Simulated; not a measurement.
Mg₃ZnO₄

```xyz
8
Lattice="4.2755 0.0000 0.0000 0.0000 4.2755 0.0000 0.0000 0.0000 4.2755" Properties=species:S:1:pos:R:3 pbc="T T T"
Mg    0.0000    2.1378    2.1378
Mg    2.1378    0.0000    2.1378
Mg    2.1378    2.1378    0.0000
Zn    0.0000    0.0000    0.0000
O     2.1378    0.0000    0.0000
O     2.1378    2.1378    2.1378
O     0.0000    0.0000    2.1378
O     0.0000    2.1378    0.0000
```

Space group Pm-3m; a cell that goes back to a database of computed crystals (as listed there, or changed since), not necessarily the ambient phase.

Level of theory: DFT PBE, scalar-relativistic, plane waves, PAW.

What can the converged valence pseudo-density and electron localisation function tell about the bonding?

Answer. Mg–O (2.14 Å): ρ at the midpoint is about 0.32 e/Å³; the ELF peaks at about 0.85 in the valence shell of O, 0.7 Å from its nucleus, and is about 0.35 at the midpoint: a largely ionic contact.
Zn–O (2.14 Å): ρ at the midpoint is about 0.42 e/Å³; the ELF peaks at about 0.80 in the valence shell of O, 0.6 Å from its nucleus, and is about 0.20 at the midpoint (no localised pair shows between them).

Metal or insulator at this level of theory?

Answer. It is gapped, with a Kohn–Sham gap of 2.1 eV at the computed k-points, an upper bound to the gap of this method.

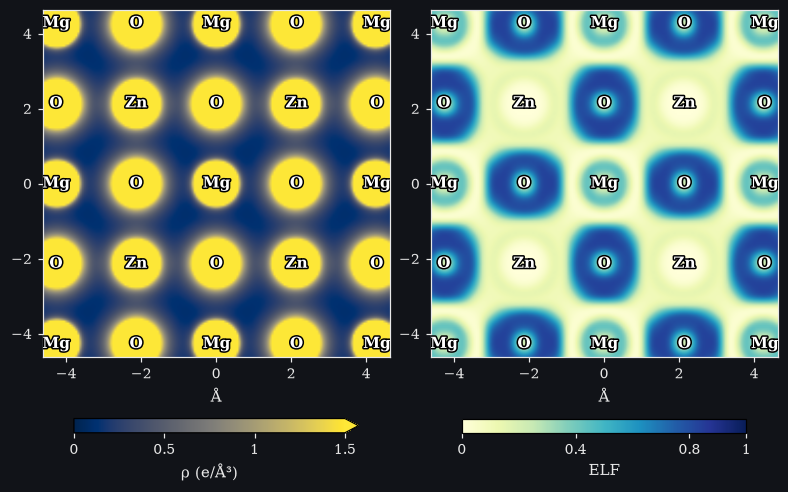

Computed valence pseudo-density and electron localisation function on the (100) plane of the conventional cell, in this order. 

Core electrons are frozen (PAW), and the valence fields are smoothed inside the atomic spheres.

Time and hardware: the PBE cell relaxation behind this (8 atoms in its input) took 5.1 s on 4 threads of Arm Neoverse V1, with a peak memory of 0.43 GiB. Command: `dft run input.yaml --threads 4 --pin off --max-ram 9216MiB --backend cpu --events-out ev --progress --plain --runs-dir out`. The host was shared, and the program was a development build.
